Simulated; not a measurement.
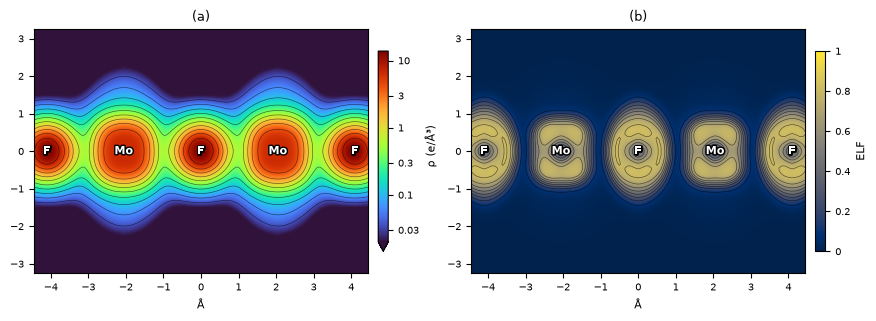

*MoF$_{3}$. (a) valence pseudo-density; (b) electron localisation function on the (011̄) plane of the calculation cell.*

Space group Pm-3m.

Theory: DFT, PAW plane waves, r2SCAN, spin-orbit.

The density is the valence pseudo-density of a PAW calculation; it isn't the true density close to the nuclei.

Interpret the plot.

Answer. Atoms in the plane: F and Mo.
Mo–F (2.05 Å): ρ at the midpoint is about 0.55 e/Å³; the ELF peaks at about 0.80 in the valence shell of F, 0.6 Å from its nucleus, and drops to about 0.05 between the two atoms; no shared electron pair shows on this line.
The density dies away to nearly zero in the voids.
The features right at Mo lie inside the PAW spheres, where the map follows smoothed inner orbitals and isn't to be read closely.

Timing: the run behind this (4 atoms in its input) took 5.3 min on 2 threads of Arm Neoverse V1. The host was shared, and the program was a development build.
